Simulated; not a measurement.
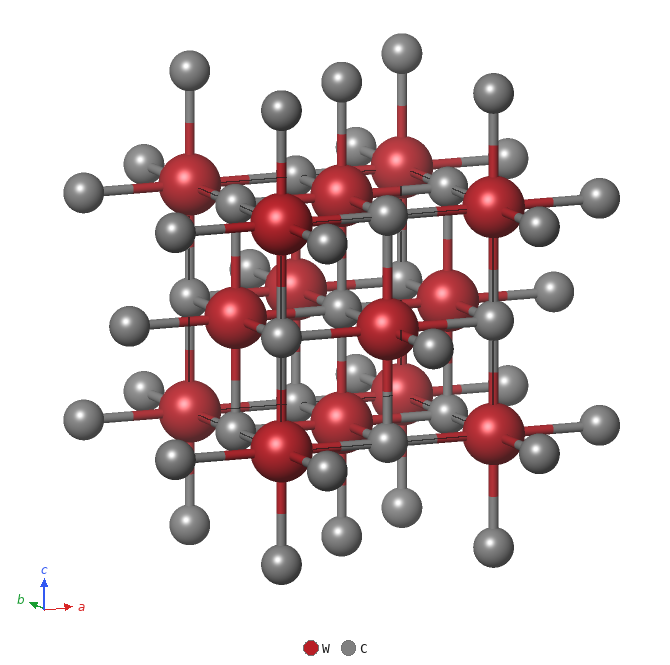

The image is a ball-and-stick drawing of a crystal, viewed slightly off an axis. The lines enclose the conventional unit cell; boundary atoms appear with their images. Some neighbours outside the box are added.

The composition is WC.

### To which structure type does it belong?

Rock salt (NaCl type).

### How many neighbours does W have, and of what kind?

Each W has six C in an octahedral arrangement. Some metal-metal contacts may not be counted.

### What does the coordination shell of C look like?

Six W in an octahedral arrangement.

### How do the bonded atoms link up through the crystal?

The bonds build a three-dimensional framework.

Origin of the cell: a structure listed in the Materials Project. The cell was then strained or its atoms displaced on purpose. It went into a calculation with the program.

At this level of theory the run's own cell isn't at rest (stretched, at -57 GPa), so its distances can differ from those at equilibrium, the more so the softer the solid.

Time and hardware: the PBEsol single point behind this (2 atoms in its input) took 4.3 s on one thread of Intel Xeon Platinum 8488C (Sapphire Rapids), with a peak memory of 0.43 GiB. The host was shared with other jobs. The program was a development build.
